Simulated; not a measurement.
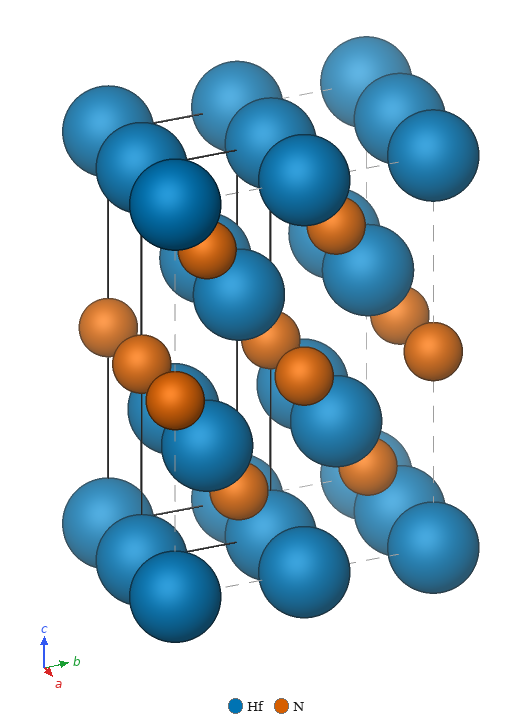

Structure drawing (spheres-only), viewed slightly off an axis. A 2×2×1 array of cells is drawn; the conventional unit cell has the solid edges. Cell: a = 3.243 Å, b = 3.243 Å, c = 7.591 Å, α = 90.00°, β = 90.00°, γ = 120.00°.

Formula: HfN. The atoms follow space group R-3m (No. 166); the Bravais lattice is rhombohedral (trigonal R). The cell comprises 3 formula units: 3 Hf, 3 N.

The structure comes from a structure as deposited in the Crystallography Open Database. The cell was then strained or its atoms displaced on purpose. It was run through an electronic-structure code as a DFT input.

At this level of theory the cell isn't at rest (compressed, at 6 GPa), so its distances can differ from those at equilibrium, the more so the softer the solid.

Timing: the run behind this (2 atoms in its input) took 16 s of wall time on one thread of Intel Xeon 6975P-C (Granite Rapids), with a peak memory of 0.72 GiB. The host was shared, so the time is rough. The program was a development build.
